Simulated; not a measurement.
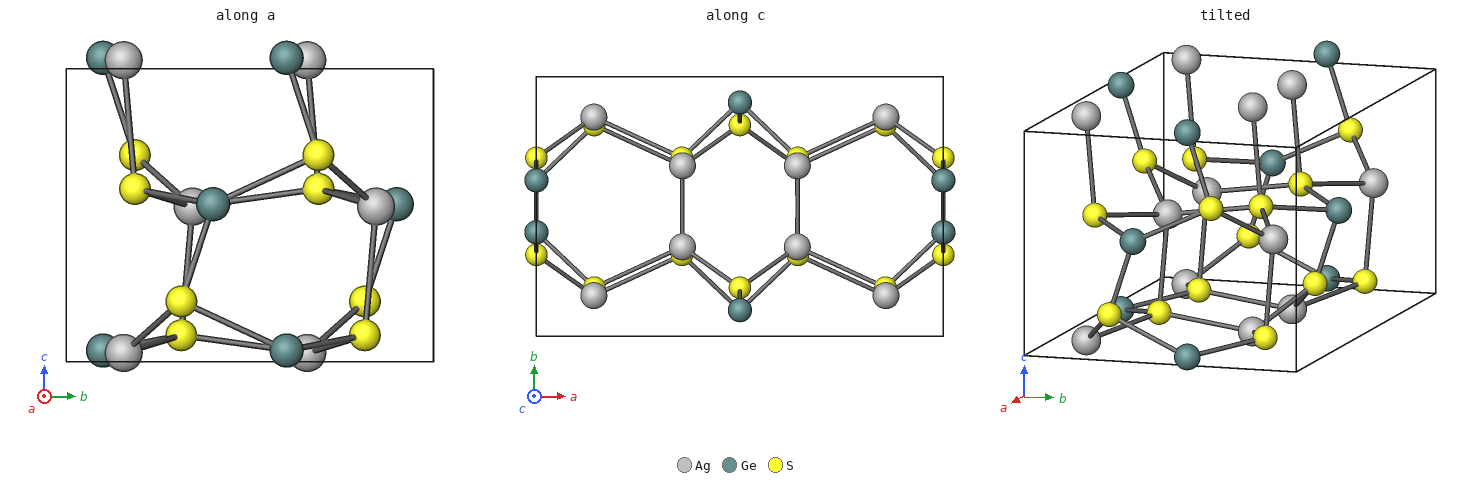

A ball-and-stick rendering, viewed along the a axis, along the c axis and slightly off an axis. The box is the conventional unit cell; atoms on or close to its faces, edges and corners are drawn wherever they repeat.

Which compound is drawn?

Answer. Ag₂GeS₃. The cell holds 8 Ag, 4 Ge, 12 S, counting shared atoms by their share.

Name the lattice type.

Answer. Base-centred orthorhombic.

Give the coordination environment of Ag.

Answer. Each Ag has four S in a distorted tetrahedral arrangement.

Is the bonded network molecular, chain-like, layered or three-dimensional?

Answer. The bonds build a three-dimensional framework.

Source of the structure: a structure as deposited in the Crystallography Open Database. The cell was then strained or its atoms displaced on purpose. It went into a calculation with the program.

At this level of theory the cell isn't at rest (force components up to 3.0 eV/Å), so its distances can differ from those at equilibrium, the more so the softer the solid.

Cost: the r2SCAN single point behind this (12 atoms in its input) took 2.6 min of wall time on 2 threads of Arm Neoverse V1, with a peak memory of 1.6 GiB. The host was shared, so the time is rough. The program was a development build.
